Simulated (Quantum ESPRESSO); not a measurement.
**Run report: Sb, band-structure run**

- system: Sb (I4/mmm, 1 atom in the cell)
- method: Kohn-Sham DFT of a periodic cell, r2SCAN, SG15 PBE 1.2, no spin polarisation (Quantum ESPRESSO 7.5)

The structure derives from a Materials Project entry.

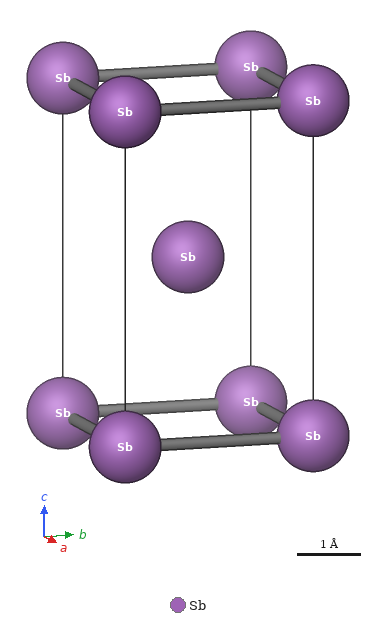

The structure as given in the input (ball-and-stick view of the cell 2 times as large as that of the calculation, set on its symmetry axes, seen slightly off an axis). An atom can appear more than once, as a periodic image.

The input:
```
&CONTROL
  calculation = 'scf'
  prefix = 'pwscf'
  outdir = './tmp'
  pseudo_dir = './pseudo'
  tprnfor = .true.
  tstress = .true.
  disk_io = 'low'
/
&SYSTEM
  ibrav = 0
  celldm(1) = 8
  nat = 1
  ntyp = 1
  ecutwfc = 70
  nbnd = 13
  input_dft = 'r2scan'
  occupations = 'smearing'
  smearing = 'fd'
  degauss = 0.00367493
  nosym = .true.
/
&ELECTRONS
  conv_thr = 1d-08
  electron_maxstep = 120
  mixing_beta = 0.5
/
ATOMIC_SPECIES
Sb   121.7600 Sb_ONCV_PBE-1.2.upf
CELL_PARAMETERS alat
 -0.3724036463158   0.3724036463158   0.6406026127505
  0.3724036463158  -0.3724036463158   0.6406026127505
  0.3724036463158   0.3724036463158  -0.6406026127505
ATOMIC_POSITIONS crystal
Sb     0.0000000000    0.0000000000    0.0000000000
K_POINTS automatic
9 9 9 0 0 0
```

File bands.in:
```
&CONTROL
  calculation = 'bands'
  prefix = 'pwscf'
  outdir = './tmp'
  pseudo_dir = './pseudo'
  disk_io = 'low'
  verbosity = 'high'
/
&SYSTEM
  ibrav = 0
  celldm(1) = 8
  nat = 1
  ntyp = 1
  ecutwfc = 70
  nbnd = 13
  input_dft = 'r2scan'
  occupations = 'smearing'
  smearing = 'fd'
  degauss = 0.00367493
  nosym = .true.
/
&ELECTRONS
  conv_thr = 1d-08
  electron_maxstep = 120
  mixing_beta = 0.5
  diago_full_acc = .true.
  startingwfc = 'random'
/
ATOMIC_SPECIES
Sb   121.7600 Sb_ONCV_PBE-1.2.upf
CELL_PARAMETERS alat
 -0.3724036463158   0.3724036463158   0.6406026127505
  0.3724036463158  -0.3724036463158   0.6406026127505
  0.3724036463158   0.3724036463158  -0.6406026127505
ATOMIC_POSITIONS crystal
Sb     0.0000000000    0.0000000000    0.0000000000
K_POINTS crystal
60
 0.0000000000  0.0000000000  0.0000000000 1
 0.0000000000  0.0000000000  0.0625000000 1
 0.0000000000  0.0000000000  0.1250000000 1
 0.0000000000  0.0000000000  0.1875000000 1
 0.0000000000  0.0000000000  0.2500000000 1
 0.0000000000  0.0000000000  0.3125000000 1
 0.0000000000  0.0000000000  0.3750000000 1
 0.0000000000  0.0000000000  0.4375000000 1
 0.0000000000  0.0000000000  0.5000000000 1
-0.0844871084  0.0844871084  0.5000000000 1
-0.1689742169  0.1689742169  0.5000000000 1
-0.2241451807  0.2241451807  0.4448290361 1
-0.2793161446  0.2793161446  0.3896580723 1
-0.3344871084  0.3344871084  0.3344871084 1
-0.2926762199  0.2926762199  0.2926762199 1
-0.2508653313  0.2508653313  0.2508653313 1
-0.2090544428  0.2090544428  0.2090544428 1
-0.1672435542  0.1672435542  0.1672435542 1
-0.1254326657  0.1254326657  0.1254326657 1
-0.0836217771  0.0836217771  0.0836217771 1
-0.0418108886  0.0418108886  0.0418108886 1
 0.0000000000  0.0000000000  0.0000000000 1
 0.0714285714  0.0714285714 -0.0714285714 1
 0.1428571429  0.1428571429 -0.1428571429 1
 0.2142857143  0.2142857143 -0.2142857143 1
 0.2857142857  0.2857142857 -0.2857142857 1
 0.3571428571  0.3571428571 -0.3571428571 1
 0.4285714286  0.4285714286 -0.4285714286 1
 0.5000000000  0.5000000000 -0.5000000000 1
 0.4586217771  0.5413782229 -0.4586217771 1
 0.4172435542  0.5827564458 -0.4172435542 1
 0.3758653313  0.6241346687 -0.3758653313 1
 0.3344871084  0.6655128916 -0.3344871084 1
 0.2508653313  0.6241346687 -0.2508653313 1
 0.1672435542  0.5827564458 -0.1672435542 1
 0.0836217771  0.5413782229 -0.0836217771 1
 0.0000000000  0.5000000000  0.0000000000 1
 0.0416666667  0.4583333333  0.0416666667 1
 0.0833333333  0.4166666667  0.0833333333 1
 0.1250000000  0.3750000000  0.1250000000 1
 0.1666666667  0.3333333333  0.1666666667 1
 0.2083333333  0.2916666667  0.2083333333 1
 0.2500000000  0.2500000000  0.2500000000 1
 0.3000000000  0.3000000000  0.1662051566 1
 0.3500000000  0.3500000000  0.0824103133 1
 0.4000000000  0.4000000000 -0.0013845301 1
 0.4500000000  0.4500000000 -0.0851793735 1
 0.5000000000  0.5000000000 -0.1689742169 1
 0.5000000000  0.5000000000 -0.2162636145 1
 0.5000000000  0.5000000000 -0.2635530121 1
 0.5000000000  0.5000000000 -0.3108424096 1
 0.5000000000  0.5000000000 -0.3581318072 1
 0.5000000000  0.5000000000 -0.4054212048 1
 0.5000000000  0.5000000000 -0.4527106024 1
 0.5000000000  0.5000000000 -0.5000000000 1
 0.0000000000  0.0000000000  0.5000000000 1
 0.0625000000  0.0625000000  0.4375000000 1
 0.1250000000  0.1250000000  0.3750000000 1
 0.1875000000  0.1875000000  0.3125000000 1
 0.2500000000  0.2500000000  0.2500000000 1
```

Hardware: 2 threads of Intel Xeon (Sapphire Rapids), 16 GiB of memory available, shared host.

Launch command:
```bash
OMP_NUM_THREADS=1 mpirun -n 2 pw.x -nk 2 -in pw.in > pw.out
OMP_NUM_THREADS=1 mpirun -n 2 pw.x -nk 2 -in bands.in > bands.out
```

What the program printed:
```
This program is part of the open-source Quantum ESPRESSO suite
     for quantum simulation of materials; please cite
         "P. Giannozzi et al., J. Phys.:Condens. Matter 21 395502 (2009);
         "P. Giannozzi et al., J. Phys.:Condens. Matter 29 465901 (2017);
         "P. Giannozzi et al., J. Chem. Phys. 152 154105 (2020);
          URL
     in publications or presentations arising from this work. More details at

     IMPORTANT: XC functional enforced from input :
     Exchange-correlation= R2SCAN
                           (   0   0   0   0   0 497 498)
     Any further DFT definition will be discarded
     Please, verify this is what you really want

     K-points division:     npool     =       2
     Subspace diagonalization in iterative solution of the eigenvalue problem:
     a serial algorithm will be used

     G-vector sticks info
     --------------------
     sticks:   dense  smooth     PW     G-vecs:    dense   smooth      PW
     Sum         965     965    331                14467    14467    2943

     Using Slab Decomposition

     bravais-lattice index     =            0
     lattice parameter (alat)  =       8.0000  a.u.
     unit-cell volume          =     181.9477 (a.u.)^3
     number of atoms/cell      =            1
     number of atomic types    =            1
     number of electrons       =        15.00
     number of Kohn-Sham states=           13
     kinetic-energy cutoff     =      70.0000  Ry
     charge density cutoff     =     280.0000  Ry
     scf convergence threshold =      1.0E-08
     mixing beta               =       0.5000
     number of iterations used =            8  plain     mixing
     Exchange-correlation= R2SCAN
                           (   0   0   0   0   0 497 498)

     celldm(1)=   8.000000  celldm(2)=   0.000000  celldm(3)=   0.000000
     celldm(4)=   0.000000  celldm(5)=   0.000000  celldm(6)=   0.000000

     crystal axes: (cart. coord. in units of alat)
               a(1) = (  -0.372404   0.372404   0.640603 )
               a(2) = (   0.372404  -0.372404   0.640603 )
               a(3) = (   0.372404   0.372404  -0.640603 )

     reciprocal axes: (cart. coord. in units 2 pi/alat)
               b(1) = ( -0.000000  1.342629  0.780515 )
               b(2) = (  1.342629 -0.000000  0.780515 )
               b(3) = (  1.342629  1.342629  0.000000 )

     PseudoPot. # 1 for Sb read from file:
     Sb_ONCV_PBE-1.2.upf
     Pseudo is Norm-conserving, Zval = 15.0
     Generated using ONCVPSP code by D. R. Hamann
     Using radial grid of  602 points,  6 beta functions with:
                l(1) =   0
                l(2) =   0
                l(3) =   1
                l(4) =   1
                l(5) =   2
                l(6) =   2

     atomic species   valence    mass     pseudopotential
     Sb               15.00   121.76000     Sb( 1.00)

     No symmetry found

   Cartesian axes

     site n.     atom                  positions (alat units)
         1        Sb     tau(   1) = (   0.0000000   0.0000000   0.0000000  )

     number of k points=   365  Fermi-Dirac smearing, width (Ry)=  0.0037

     Number of k-points >= 100: set verbosity='high' to print them.

     Dense  grid:    14467 G-vectors     FFT dimensions: (  36,  36,  36)

     WARNING: libxc functional with ID  497 depends
      on external parameters: check the user_guide of
      QE if you need to modify them or to check their
      default values.

     WARNING: libxc functional with ID  498 depends
      on external parameters: check the user_guide of
      QE if you need to modify them or to check their
      default values.

     Initial potential from superposition of free atoms

     starting charge      14.9401, renormalised to      15.0000
     Starting wfcs are random

     Self-consistent Calculation

     iteration #  1     ecut=    70.00 Ry     beta= 0.50
     Davidson diagonalization with overlap
     ethr =  1.00E-02,  avg # of iterations =  8.3

     total energy              =    -140.26184843 Ry
     estimated scf accuracy    <      14.38129686 Ry

     iteration #  2     ecut=    70.00 Ry     beta= 0.50
     Davidson diagonalization with overlap
     ethr =  1.00E-02,  avg # of iterations =  1.0

     total energy              =    -140.34548975 Ry
     estimated scf accuracy    <       4.19772535 Ry

     iteration #  3     ecut=    70.00 Ry     beta= 0.50
     Davidson diagonalization with overlap
     ethr =  1.00E-02,  avg # of iterations =  1.0

     total energy              =    -140.34865902 Ry
     estimated scf accuracy    <       0.02189171 Ry

     iteration #  4     ecut=    70.00 Ry     beta= 0.50
     Davidson diagonalization with overlap
     ethr =  1.46E-04,  avg # of iterations =  3.1

     total energy              =    -140.34877180 Ry
     estimated scf accuracy    <       0.00019652 Ry

     iteration #  5     ecut=    70.00 Ry     beta= 0.50
     Davidson diagonalization with overlap
     c_bands:  1 eigenvalues not converged
     c_bands:  1 eigenvalues not converged
     ethr =  1.31E-06,  avg # of iterations =  5.6

     total energy              =    -140.34879095 Ry
     estimated scf accuracy    <       0.00004684 Ry

     iteration #  6     ecut=    70.00 Ry     beta= 0.50
     Davidson diagonalization with overlap
     ethr =  3.12E-07,  avg # of iterations =  1.0

     total energy              =    -140.34879180 Ry
     estimated scf accuracy    <       0.00000012 Ry

     iteration #  7     ecut=    70.00 Ry     beta= 0.50
     Davidson diagonalization with overlap
     ethr =  7.85E-10,  avg # of iterations =  2.8

     total energy              =    -140.34879187 Ry
     estimated scf accuracy    <       0.00000013 Ry

     iteration #  8     ecut=    70.00 Ry     beta= 0.50
     Davidson diagonalization with overlap
     ethr =  7.85E-10,  avg # of iterations =  1.0

     End of self-consistent calculation

     Number of k-points >= 100: set verbosity='high' to print the bands.

     the Fermi energy is    13.9716 ev

!    total energy              =    -140.34879188 Ry
     estimated scf accuracy    <          4.8E-09 Ry
     smearing contrib. (-TS)   =      -0.00048154 Ry
     internal energy E=F+TS    =    -140.34831034 Ry

     The total energy is F=E-TS. E is the sum of the following terms:
     one-electron contribution =     -34.17296714 Ry
     hartree contribution      =      23.57801855 Ry
     xc contribution           =     -15.23624004 Ry
     ewald contribution        =    -114.51712171 Ry

     convergence has been achieved in   8 iterations

     Forces acting on atoms (cartesian axes, Ry/au):

     atom    1 type  1   force =     0.00000000    0.00000000    0.00000000

     Total force =     0.000000     Total SCF correction =     0.000003

     Computing stress (Cartesian axis) and pressure

          total   stress  (Ry/bohr**3)                   (kbar)     P=        0.76
  -0.00005788  -0.00000000   0.00000001           -8.51       -0.00        0.00
  -0.00000000  -0.00005789   0.00000001           -0.00       -8.52        0.00
   0.00000001   0.00000001   0.00013133            0.00        0.00       19.32

=------------------------------------------------------------------------------=
   JOB DONE.
=------------------------------------------------------------------------------=
```

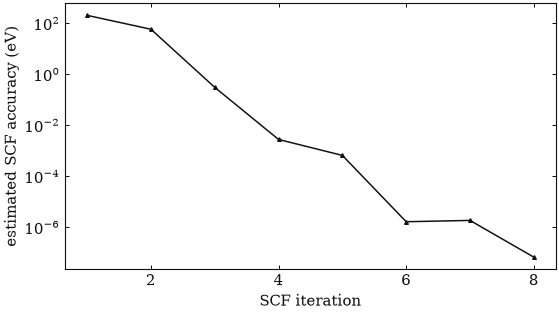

Convergence of the self-consistent field: estimated SCF accuracy against the iteration. The field takes 8 iterations in all.

Results in brief:

| quantity | value |
| --- | --- |
| outcome | converged |
| space group (tolerance 0.01 Å) | I4/mmm (139) |
| electrons treated | 15 |
| free energy | −1909.5426 eV |
| Fermi energy | 13.972 eV |
| gap on the k-point mesh | none (metallic) |
| pressure | 0.08 GPa |
| largest force (length of the vector) | under 0.001 eV/Å |
| wall time | 2.8 min (CPU time 5.5 min) |
| peak memory | 0.26 GiB |

Notes:

Further notes kept with the run: potentials made for another functional. Notes on the run: eigenvalues not converged. Points of doubt noted for this run: coarse mesh; potentials made for another functional.
